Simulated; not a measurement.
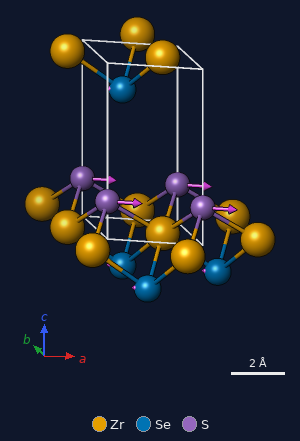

Normal modes of solid ZrSeS, at the zone centre. The optical levels lie at 108 (×2), 213 (×2), 221, 301 cm⁻¹. One mode is drawn. The pink arrows are the displacements of the atoms (eigenvector over the root of the mass), of arbitrary overall length and sign. The picture is a ball-and-stick view of the cell of the calculation, seen slightly off an axis.

All numbers below come from DFT PBE, scalar-relativistic, plane waves, PAW. Set-up: plane-wave cutoff 420 eV; k-point mesh 12 × 12 × 4; occupations fixed; no spin polarisation.

Frequencies are those without the non-analytic (LO–TO) term.

Q: To which level does it belong?

A: The level at 213 cm⁻¹. This is the E mode (doubly degenerate; one member of the set is drawn), optical level 2 of 4, counted from below, infrared- and Raman-active by symmetry. The S sublattice moves against the Se and Zr sublattices, along a; the kinetic energy is shared as S 84 %, Se 11 %, Zr 5 %. Its infrared intensity is 20 (D/Å)²/amu for the set.

Limits of the set-up: layers or molecules are held without a dispersion correction, so any spacing between them is unreliable.

Timing: a run of the PBE phonon calculation behind this took 21 min on one thread of Intel Xeon Platinum 8259CL (Skylake/Cascade Lake), with a peak memory of 2.5 GiB. Launch command: `dft run input.yaml --threads 1 --pin off --max-ram 2560MiB --backend cpu --events-out ev --progress --plain --runs-dir out`. The host was shared, so the time is rough. The program was a development build.
